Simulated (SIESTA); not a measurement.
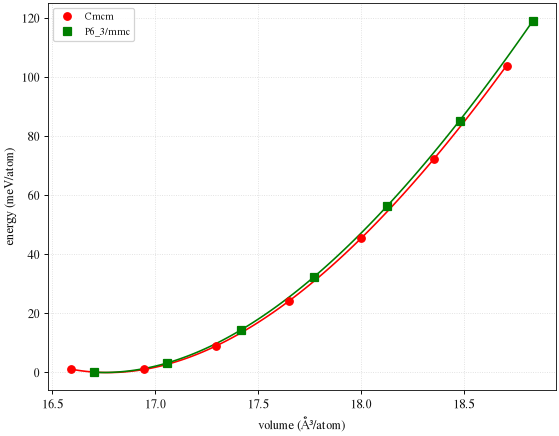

Plotted: energy against volume, with one curve for each structure, for Au. Each energy curve has its own zero, so the curves don't rank the structures.

How it was computed, with SIESTA 5.4.2: DFT in numerical atomic orbitals with pseudopotentials, no spin polarisation; energies at scaled volumes of the given cell, shape and fractions fixed, counted from the fit's minimum, third-order Birch-Murnaghan fit. Level: LDA.

- k mesh: 11×11×6
- occupations: Fermi–Dirac
- smearing width: 0.05 eV
- potentials: PseudoDojo 0.4 standard, converted to PSML, two zetas on semicore shells

Caveats: the fit and the printed pressures may not fully agree, or the minimum may lie near the end of the range (P6_3/mmc); mulliken charges mean little with such far-reaching orbitals; short basis over semicore shells; spin-orbit coupling left out, heavy elements; the atomic fractions, and in a volume scan the shape, are frozen while scaling, which makes layered, chain and framework solids too stiff.

Cost: of two timed runs behind this (LDA equation of state; inputs of 2 atoms), the shorter took 3.7 min of wall time and the longer 5.5 min, on one thread of Arm Neoverse V1 or Intel Xeon Platinum 8259CL (Skylake/Cascade Lake). The hosts were shared with other jobs.
